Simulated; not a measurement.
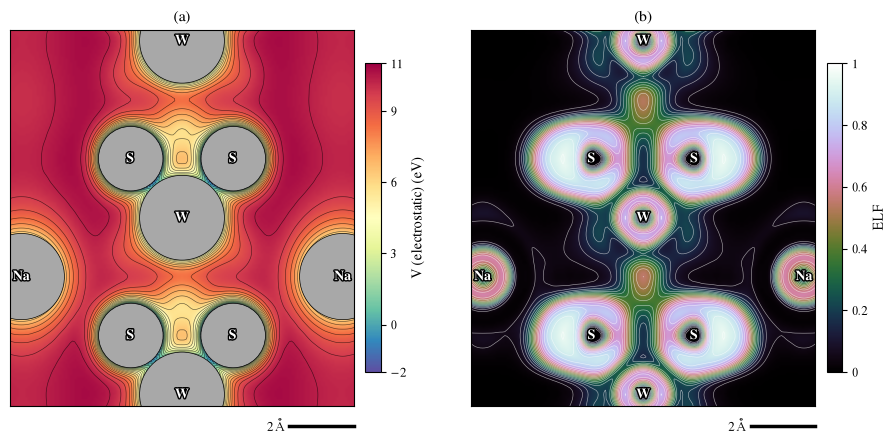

Figure 1: NaW4S8. (a) electrostatic potential energy of an electron; (b) electron localisation function on the (110) plane of the conventional cell. Grey discs cover the atomic cores in the potential map.

Space group P-6m2; a cell that goes back to a database of computed crystals (as listed there, or changed since), not necessarily the ambient phase; computed without spin polarisation.

Method: DFT PBE+D3(BJ), scalar-relativistic, plane waves, PAW.

Core electrons are frozen (PAW), and the valence fields are smoothed inside the atomic spheres.

```yaml
crystal:
  lattice:
    - [6.31732, 0.00000, 0.00000]
    - [-3.15866, 5.47096, 0.00000]
    - [0.00000, 0.00000, 9.94092]
  atoms:
    - { symbol: W, position: [0.16634, 0.33268, 0.00000] }
    - { symbol: W, position: [0.16634, 0.83366, 0.00000] }
    - { symbol: W, position: [0.66667, 0.33333, 0.00000] }
    - { symbol: W, position: [0.66732, 0.83366, 0.00000] }
    - { symbol: S, position: [0.33329, 0.16664, 0.84078] }
    - { symbol: S, position: [0.33333, 0.66667, 0.84036] }
    - { symbol: S, position: [0.83336, 0.16664, 0.84078] }
    - { symbol: S, position: [0.83336, 0.66671, 0.84078] }
    - { symbol: S, position: [0.33329, 0.16664, 0.15922] }
    - { symbol: S, position: [0.33333, 0.66667, 0.15964] }
    - { symbol: S, position: [0.83336, 0.16664, 0.15922] }
    - { symbol: S, position: [0.83336, 0.66671, 0.15922] }
    - { symbol: Na, position: [0.00000, 0.00000, 0.50000] }
```

**What do the fields say about this system?**

- Atoms in the plane: W, S and Na.
- W–S (2.42 Å): the ELF peaks at about 0.85 in the valence shell of S, 0.8 Å from its nucleus, and is about 0.50 at the midpoint.
- Na–S (3.85 Å): the ELF is about 0.20 at the midpoint and 0 at its lowest between the atoms (no localised pair shows between them).
- The features right at W and Na lie inside the PAW spheres, where the map follows smoothed inner orbitals and isn't to be read closely.
- Outside the cores the potential energy rises away from the atoms and is highest about 2.3 Å from the nearest atoms; its zero is arbitrary.

The PBE+D3(BJ) cell relaxation behind this (13 atoms in its input) took 10 min (wall time) on 2 threads of Arm Neoverse V1, with a peak memory of 1.2 GiB. The command was `dft run input.yaml --threads 2 --pin off --max-ram 5120MiB --backend cpu --events-out ev --progress --plain --runs-dir out`. The host was shared with other jobs. The program was a development build.
